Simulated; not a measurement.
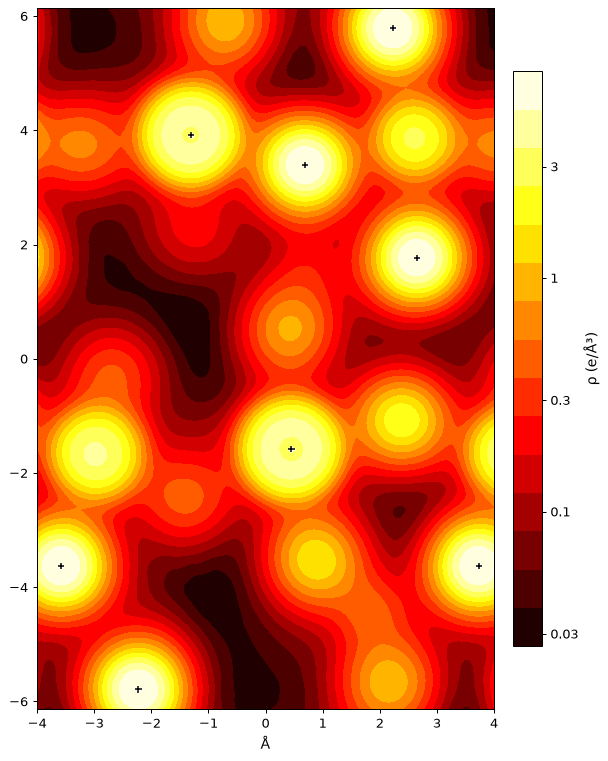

The valence charge density (pseudo) on a plane through atoms (crosses mark nuclei in the plane).

Method: DFT PBEsol, scalar-relativistic, plane waves, PAW.

Candidates:
A. Zr8O15 (cell with a defect), a = 6.73 Å, b = 7.31 Å, c = 7.31 Å, α = 90.92°, β = 116.26°, γ = 116.26°. The program warned that a starting moment wasn't kept; spin-polarised, but the moments vanished.
B. Ga17SiN18 (cell charge +1, with a compensating background) (cell with a defect), a = 7.57 Å, b = 7.57 Å, c = 7.57 Å, α = 78.22°, β = 78.22°, γ = 78.22°. 
C. Al2O3, a = 4.77 Å, b = 4.77 Å, c = 13.01 Å, α = 90.00°, β = 90.00°, γ = 120.00°. Space group R-3c; a structure from a database of computed crystals, not necessarily the ambient phase.

### Which system is this?

Candidate A: Zr8O15 on the (101) plane of the calculation cell, which holds Zr and O. Zr–O (2.07 Å): ρ is about 0.74 e/Å³ halfway.

Timing: 3 timed runs behind this (inputs of 10 to 36 atoms) needed 4.2 to 15 s of wall time each, on 8 threads of AMD EPYC 9B14 (Zen 4) or Intel Xeon Platinum 8581C (Emerald Rapids). The hosts were shared with other jobs. The program was a development build.
